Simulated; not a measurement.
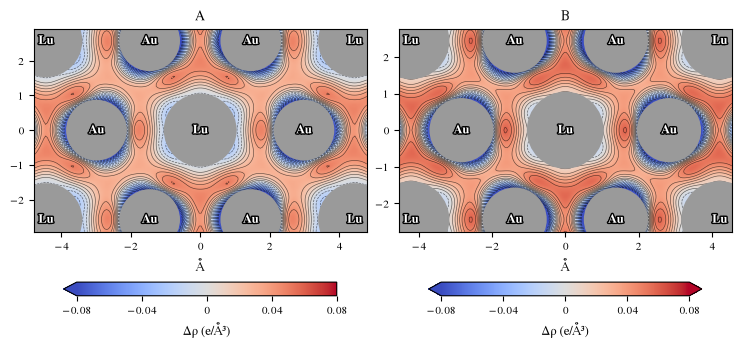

LuAu2: deformation density on the (110) plane of the conventional cell at two volumes, with the same fractional coordinates and one colour scale. Grey discs cover the cores.

Space group I4/mmm. The cell comes from a database of computed structures, not from a measurement.

All numbers below come from DFT PBE, scalar-relativistic, plane waves, PAW.

Which panel is the larger cell, by how much, and what changes?

A is the larger cell: B has 85 % of the volume of A.
- From A to B, Au–Au goes from 2.92 to 2.76 Å, and Δρ at its midpoint from +0.041 to +0.043 e/Å³.
- From A to B, Au–Lu goes from 2.96 to 2.81 Å, and Δρ at its midpoint from +0.04 to +0.05 e/Å³.
- The pressure is 4 GPa in A and 34 GPa in B.
- The rearranged charge is 0.28 e an atom in A and 0.28 e in B.
- The scaled cell isn't relaxed: forces reach 0.4 eV/Å.

Time and hardware: of two timed runs behind this (inputs of 3 atoms), the shorter took 58 s of wall time and the longer 64 s, on one thread of Arm Neoverse N1. The hosts were shared, and the program was a development build.
